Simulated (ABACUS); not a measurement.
# Energy of WSi₂ along an even scaling of the cell

System: WSi₂ (I4/mmm, 3 atoms in the cell).
Method: Kohn-Sham DFT of a periodic cell, PBEsol, PseudoDojo NC SR 0.4.1 PBEsol standard, no spin polarisation (ABACUS 3.10.1).

The 7 runs differ only in the geometry, by an even scaling of the cell at fixed fractional positions. The structure derives from an entry of the Crystallography Open Database.

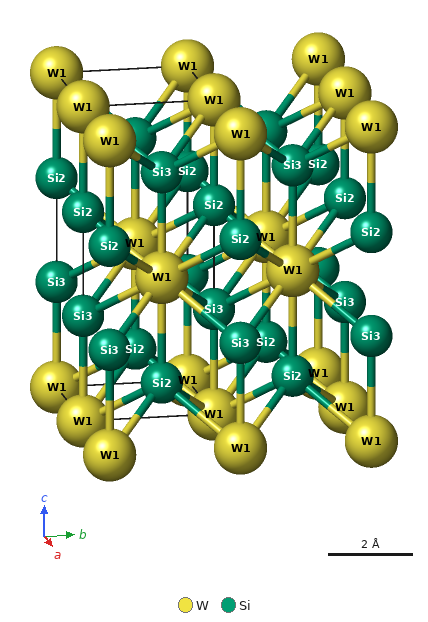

Figure 1. The structure of run 4 (ball-and-stick view of the cell 2 times as large as that of the calculation, set on its symmetry axes, repeated 2 × 2 × 1, seen slightly off an axis; atoms are numbered from 1 in the order of the input). An atom can appear more than once, as a periodic image.

## The input of run 4
```
INPUT_PARAMETERS
suffix              Si2W
calculation         scf
basis_type          pw
pseudo_dir          ./
symmetry            1
dft_functional      pbesol
ecutwfc             74
pseudo_rcut         7
nspin               1
nbands              15
ks_solver           dav
smearing_method     fd
smearing_sigma      0.00367493
scf_thr             1e-08
scf_nmax            100
mixing_type         broyden
mixing_beta         0.7
cal_force           1
cal_stress          1
kpar                4
```

## File STRU of run 4
```
ATOMIC_SPECIES
W 183.8400 W.upf
Si 28.0850 Si.upf

LATTICE_CONSTANT
1.8897261246

LATTICE_VECTORS
-1.6069000000 1.6069000000 3.9149500000
1.6069000000 -1.6069000000 3.9149500000
1.6069000000 1.6069000000 -3.9149500000

ATOMIC_POSITIONS
Direct

W
0.0
1
0.0000000000 0.0000000000 0.0000000000 1 1 1

Si
0.0
2
0.6653000000 0.6653000000 0.0000000000 1 1 1
0.3347000000 0.3347000000 0.0000000000 1 1 1
```

## File KPT of run 4
```
K_POINTS
0
Gamma
12 12 12 0 0 0
```

Command:
```bash
OMP_NUM_THREADS=1 mpirun -np 4 abacus > log
```

Lattice vectors (Å) and fractional positions of run 4:
```
  -1.606900    1.606900    3.914950
   1.606900   -1.606900    3.914950
   1.606900    1.606900   -3.914950
W   0.000000  0.000000  0.000000
Si  0.665300  0.665300 -0.000000
Si  0.334700  0.334700  0.000000
```

Run 3 differs from it as follows:
```diff
--1.6069000000 1.6069000000 3.9149500000
-1.6069000000 -1.6069000000 3.9149500000
-1.6069000000 1.6069000000 -3.9149500000
+-1.5961151113 1.5961151113 3.8886743761
+1.5961151113 -1.5961151113 3.8886743761
+1.5961151113 1.5961151113 -3.8886743761
```

## Results, with one run withheld

```csv
run,volume per atom (Å³),"free energy per atom, from the lowest run given (meV)",pressure (GPa)
1,12.670,28.56,14.08
2,12.939,9.90,8.15
3,13.209,?,?
4,13.479,0.00,−1.95
5,13.748,6.92,−6.24
6,14.018,20.69,−10.09
7,14.287,40.59,−13.54
```

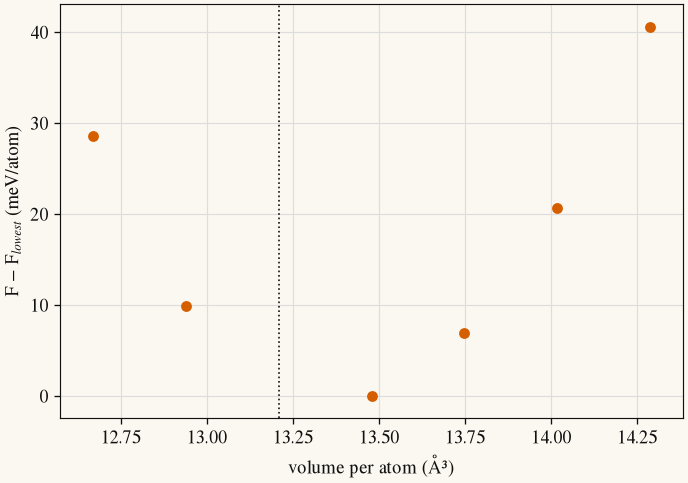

Figure 2. Free energy per atom of the runs given; the dotted line marks run 3.

Estimate the energy of run 3 from the others.

A cubic polynomial in V^(−2/3) (the Birch–Murnaghan form), fitted to the 6 runs given, misses them by at most 0.02 meV per atom. With x = V^(−2/3) − 0.17635 Å⁻², it reads F = 0.31688 − 1681.1 x + 6.967e+05 x² + 7.5053e+05 x³ (meV per atom). At run 3 it gives 0.69 meV per atom, and the run itself gives 0.70. The slope of the fit gives a pressure −dF/dV of 2.85 GPa there, and the run prints 2.83 GPa. The fit has its minimum at 13.366 Å³ per atom, where V d²F/dV² gives 235 GPa. Cell shape and fractional positions are held, so this is the stiffness under even scaling; the relaxed bulk modulus wasn't computed.

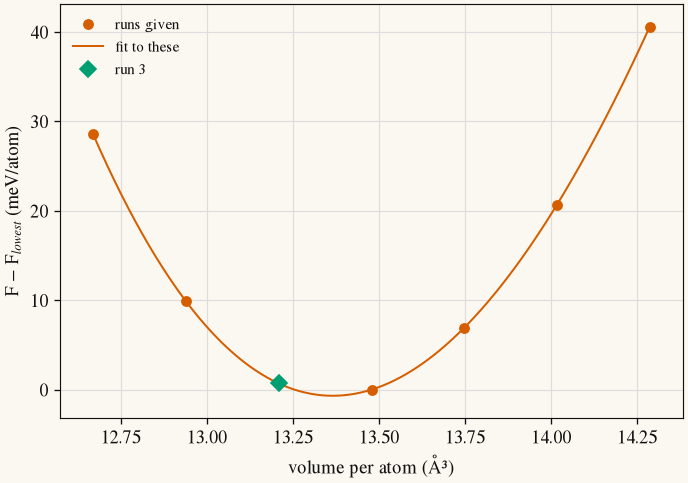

Figure 3. The fit and the withheld run.

## Some lines of the output (run 3)
```
[...]
                          Volume (Bohr^3) = 267.416
                             Volume (A^3) = 39.6268
 E_Fermi        1.2609864194         17.1566004039
 E_Fermi        1.2477832005         16.9769613959
 E_Fermi        1.2549465877         17.0744242785
 E_Fermi        1.2501862196         17.0096561474
 E_Fermi        1.2507831234         17.0177774402
 E_Fermi        1.2507842022         17.0177921188
 E_KS(sigma->0) -168.6871885948      -2295.1069444896
 E_Fermi        1.2507596446         17.0174579955
 final etot is -2295.107876 eV
 EFERMI = 17.017457996 eV
 TOTAL-PRESSURE: 28.281000 KBAR
 !FINAL_ETOT_IS -2295.1078760370219243 eV
```

Notes: Spin–orbit coupling is left out, which matters for W.

Run times: 7 timed runs behind this (PBEsol equation of state; inputs of 3 atoms) took 57 to 66 s of wall time each (median 59 s), on 4 MPI ranks of Intel Xeon Platinum 8259CL (Skylake/Cascade Lake). The hosts were shared with other jobs.
